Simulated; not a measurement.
# Band-structure calculation, with input and output: Te3As2 (part 2 of 2)

The same run, continued: Te3As2 (C2/m, 10 atoms in the cell); DFT r2SCAN, scalar-relativistic, plane waves, PAW, no spin polarisation; cutoff 500 eV, 10×10×4 k-mesh, Gaussian smearing of 0.02 eV. The structure derives from an entry of the Crystallography Open Database.

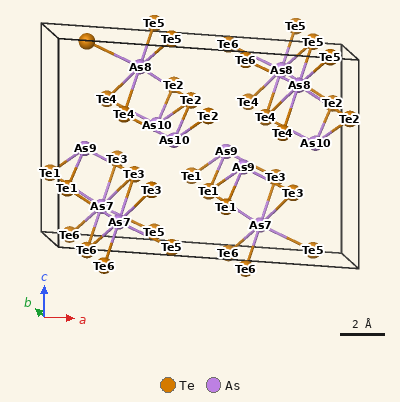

**Figure 1.** The structure as given in the input (ball-and-stick view of the cell 2 times as large as that of the calculation, set on its symmetry axes, seen slightly off an axis; bonded neighbours outside the cell are drawn too; atoms are numbered from 1 in the order of the input). An atom can appear more than once, as a periodic image.

Log, continued:
```
  k-point 116: bands = ["-28.1827", "-28.1824", "-28.1822", "-28.1821", "-28.1755", "-28.1754", "-28.1508", "-28.1481", "-28.1287", "-28.1273", "-28.0999", "-28.0998", "-28.0828", "-28.0824", "-28.0694", "-28.0694", "-28.0561", "-28.0555", "-28.0536", "-28.0533", "-28.0495", "-28.0484", "-28.0458", "-28.0451", "-28.0417", "-28.0407", "-28.0392", "-28.0390", "-28.0332", "-28.0313", "-27.3543", "-27.3540", "-27.3515", "-27.3510", "-27.3484", "-27.3449", "-27.3432", "-27.3430", "-27.3427", "-27.3427", "-27.3325", "-27.3324", "-27.3316", "-27.3316", "-27.3019", "-27.2987", "-27.2899", "-27.2897", "-27.2801", "-27.2796", "-4.5647", "-4.5044", "-3.7307", "-2.7953", "-2.2675", "-1.8006", "-1.0024", "-0.1979", "1.5084", "1.5971", "4.4999", "5.3952", "5.7524", "5.7920", "5.9767", "5.9841", "6.3273", "6.5909", "6.9238", "7.0778", "7.2686", "7.7241", "8.1560", "8.3084", "8.8424", "9.1118", "9.3660", "9.5100", "10.1381", "10.3138", "10.3870", "10.9638", "11.7007", "11.8317", "12.4225", "12.5526", "12.8515", "13.1273", "14.0948", "14.1347", "14.3277", "14.6011", "15.9344", "15.9455", "16.3034", "16.3943", "16.7010", "16.7197", "18.3772", "18.5174", "18.8812", "19.0821", "19.1239"]
--- Löwdin populations: 10 sites ---
  site symbol       q [e]
     0     Te     15.9271
     1     Te     15.9271
     2     Te     15.8911
     3     Te     15.8911
     4     Te     15.9493
     5     Te     15.9493
     6     As     14.9739
     7     As     14.9739
     8     As     15.0272
     9     As     15.0272
  spilling = 0.002967 (of n_electrons = 156.000000)
--- Bader charges: 10 sites ---
  site symbol  charge [e]  shift [e]
     0     Te     -0.1026     0.0003
     1     Te     -0.1026     0.0003
     2     Te     -0.0770     0.0003
     3     Te     -0.0770     0.0003
     4     Te     -0.1159     0.0002
     5     Te     -0.1160     0.0002
     6     As      0.1990     0.0002
     7     As      0.1990     0.0002
     8     As      0.0966     0.0006
     9     As      0.0966     0.0006
  estimated error of the sums over rays = 3.1e-4 e
```

File bader_charges.tsv:
```
# site	symbol	x_ang	y_ang	z_ang	partial_charge_e	electrons	volume_ang3	relative_density_drop	shared_charge_e	partial_wave_shift_e
# quadrature_error_electrons = 3.1e-4
0	Te	0.1429	0.0000	2.7644	-0.10260	52.10260	33.06	-	-0.10260	0.00027
1	Te	13.0443	0.0000	6.8046	-0.10260	52.10260	33.06	-	-0.10260	0.00027
2	Te	10.7288	0.0000	3.2047	-0.07698	52.07698	30.01	-	-0.07698	0.00031
3	Te	2.4585	0.0000	6.3643	-0.07699	52.07699	30.01	-	-0.07699	0.00031
4	Te	5.2895	0.0000	0.3219	-0.11595	52.11595	32.84	-	-0.11595	0.00019
5	Te	7.8977	0.0000	9.2471	-0.11596	52.11596	32.84	-	-0.11596	0.00019
6	As	2.7001	0.0000	1.3467	0.19897	32.80103	19.56	-	0.19897	0.00019
7	As	10.4872	0.0000	8.2223	0.19897	32.80103	19.56	-	0.19897	0.00019
8	As	8.2761	0.0000	4.2640	0.09658	32.90342	22.39	-	0.09658	0.00059
9	As	4.9112	0.0000	5.3050	0.09657	32.90343	22.39	-	0.09657	0.00059
```

File populations.tsv:
```
# site	symbol	l	j	q
# orbitals = lowdin
# n_electrons = 156.000000
# spilling = 0.002967
0	Te	0_5S	-	1.879505
0	Te	1_5P	-	4.048939
0	Te	2_4D	-	9.998617
1	Te	0_5S	-	1.879505
1	Te	1_5P	-	4.048939
1	Te	2_4D	-	9.998617
2	Te	0_5S	-	1.869854
2	Te	1_5P	-	4.022682
2	Te	2_4D	-	9.998576
3	Te	0_5S	-	1.869854
3	Te	1_5P	-	4.022682
3	Te	2_4D	-	9.998576
4	Te	0_5S	-	1.881237
4	Te	1_5P	-	4.069477
4	Te	2_4D	-	9.998590
5	Te	0_5S	-	1.881237
5	Te	1_5P	-	4.069477
5	Te	2_4D	-	9.998590
6	As	0_4S	-	1.929330
6	As	1_4P	-	3.044821
6	As	2_3D	-	9.999752
7	As	0_4S	-	1.929330
7	As	1_4P	-	3.044821
7	As	2_3D	-	9.999752
8	As	0_4S	-	1.899288
8	As	1_4P	-	3.128368
8	As	2_3D	-	9.999567
9	As	0_4S	-	1.899288
9	As	1_4P	-	3.128368
9	As	2_3D	-	9.999567
```

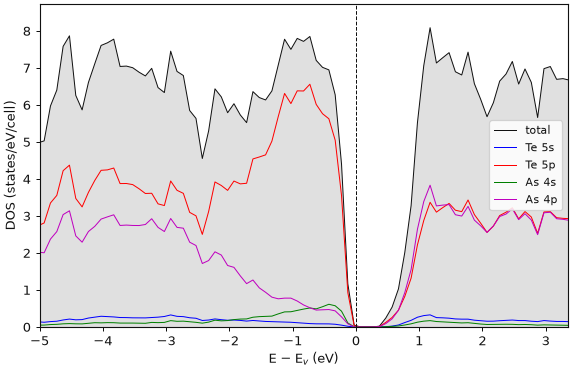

**Figure 2.** Density of states (projected on Löwdin-orthogonalised atomic shells), with energies from the valence-band top. There is a gap of 0.35 eV on the k-point mesh.

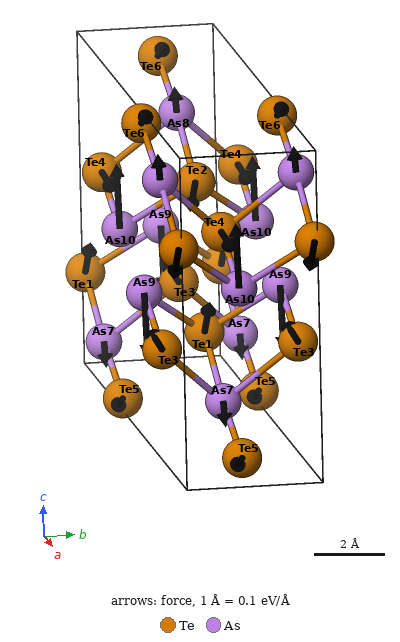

**Figure 3.** Forces on the atoms as black arrows (ball-and-stick view of the cell 2 times as large as that of the calculation, set on its symmetry axes, seen slightly off an axis; atoms are numbered from 1 in the order of the input). The largest act on As9, As10 (0.19 eV/Å); Te3, Te4 (0.15 eV/Å); Te1, Te2 (0.13 eV/Å); Te5, Te6 (0.11 eV/Å), among others. The geometry is not a stationary point of this energy.

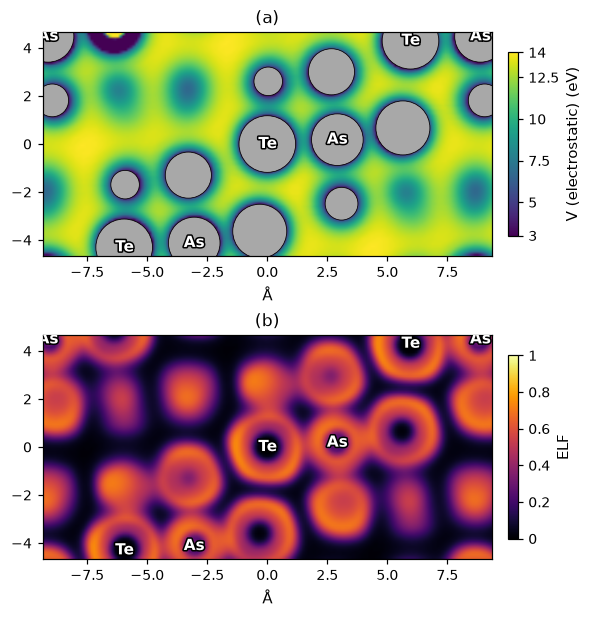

**Figure 4.** (a) electrostatic potential (local pseudopotential plus Hartree) felt by an electron; (b) ELF on the (111) plane of the conventional cell. Grey discs, where drawn, cover atomic cores. The section cuts through Te and As sites. Te–As (2.92 Å): the ELF peaks at about 0.65 between the atoms. Outside the cores the potential energy rises away from the atoms and is highest about 2.4 Å from the nearest atoms; outside the discs it spans about 11 eV, and its zero is arbitrary. The plotted fields are those of the smooth pseudo-waves, so they aren't physical inside the PAW spheres.

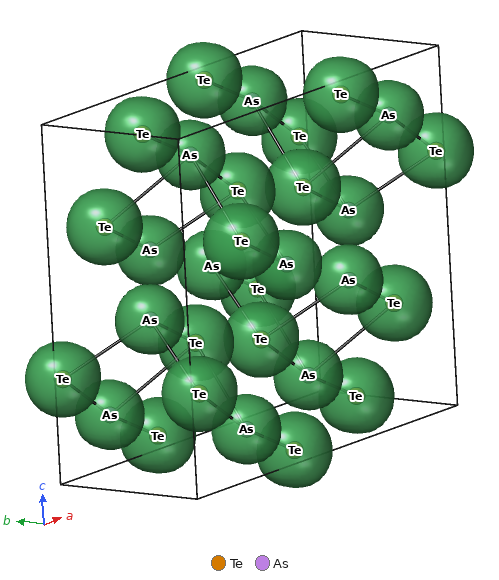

**Figure 5.** Isosurface of the valence pseudo-density at 0.6 e/Å³ (green), seen at an oblique angle. Sticks mark near contacts. The outline is the cell set on symmetry axes. At this value the density breaks into separate islands; it holds about 75 % of the electrons treated as valence. It is pinched off along the Te–As (2.67 Å), Te–As (2.76 Å), Te–As (2.81 Å) and Te–As (2.92 Å) contacts. On the grid the lowest density along these lines, outside the cores, is 0.47 e/Å³ (Te–As, 2.67 Å), 0.4 e/Å³ (Te–As, 2.76 Å), 0.37 e/Å³ (Te–As, 2.81 Å) and 0.3 e/Å³ (Te–As, 2.92 Å).

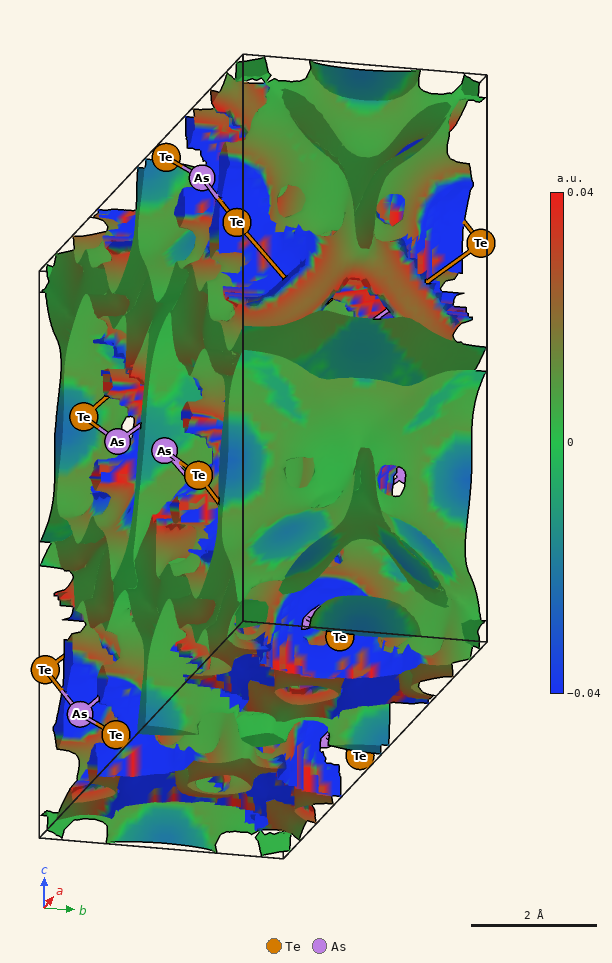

**Figure 6.** Non-covalent interaction (NCI) plot: the surface where the reduced density gradient is 0.6, for densities under 0.05 a.u., coloured by sign(λ₂)ρ; seen at an oblique angle. The outline is the cell set on symmetry axes.

This output came from the following input.

Input file:
```yaml
crystal:
  lattice:
    - [7.0709214781, -2.0127169742, -0.0630635936]
    - [7.0709214781, 2.0127169742, -0.0630635936]
    - [-0.9545620433, 0.0, 9.6951206365]
  atoms:
    - { symbol: Te, position: [0.0293794682, 0.0293794682, 0.2855147234] }
    - { symbol: Te, position: [0.9706205318, 0.9706205318, 0.7144852766] }
    - { symbol: Te, position: [0.7816527353, 0.7816527353, 0.3407135871] }
    - { symbol: Te, position: [0.2183472647, 0.2183472647, 0.6592864129] }
    - { symbol: Te, position: [0.376606829, 0.376606829, 0.0381014686] }
    - { symbol: Te, position: [0.623393171, 0.623393171, 0.9618985314] }
    - { symbol: As, position: [0.2004827551, 0.2004827551, 0.141514504] }
    - { symbol: As, position: [0.7995172449, 0.7995172449, 0.858485496] }
    - { symbol: As, position: [0.6154447385, 0.6154447385, 0.4478170285] }
    - { symbol: As, position: [0.3845552615, 0.3845552615, 0.5521829715] }
basis:
  ecutwfc: 500
kpoints:
  mp_grid: { grid: [10, 10, 4] }
  band_path:
    path:
      - [[0.0, 0.0, 0.0], [-0.27048831, 0.27048831, 0.0]]
      - [[-0.72951169, -0.27048831, 0.0], [-0.5, -0.5, 0.0], [0.0, 0.0, 0.0], [-0.5, -0.5, 0.5], [-0.73268987, -0.26731013, 0.5]]
      - [[-0.26731013, 0.26731013, 0.5], [0.0, 0.0, 0.5], [0.0, 0.0, 0.0]]
      - [[-0.5, 0.0, 0.5], [0.0, 0.0, 0.0], [-0.5, 0.0, 0.0]]
    npoints: 14
hamiltonian:
  xc: r2scan
scf:
  occupations: { method: gaussian, width: 0.02 }
  n_extra_bands: 25
output:
  forces: true
  stress: true
  eigenvalues: true
  populations: true
  dos: { projected: true, de: 0.02, nscf_kmesh: { grid: [15, 15, 6] } }
  bader: true
  write_density: true
  write_potential: true
  elf: true
  volumetric_format: npy
```

Launched with:
```bash
dft run input.yaml --threads 8 --pin off --max-ram 22528MiB --backend cpu --events-out ev --progress --plain --runs-dir out
```

Results in brief:

| quantity | value |
| --- | --- |
| outcome | converged |
| space group (tolerance 0.01 Å) | C2/m (12) |
| electrons treated | 156 |
| free energy | −61426.9935 eV |
| Fermi energy | 9.846 eV |
| gap on the k-point mesh | 0.35 eV |
| gap on the band path | 0.31 eV |
| pressure | 2.22 GPa |
| largest force (length of the vector) | 0.190 eV/Å |
| hardware | 8 threads of Intel Xeon @ 2.50GHz (Skylake/Cascade Lake), 128 GiB of memory available, shared host |
| wall time | 2.9 min (CPU time 22 min) |
| peak memory | 7.8 GiB |

Remarks:

Spin-orbit coupling is left out, which matters for Te.
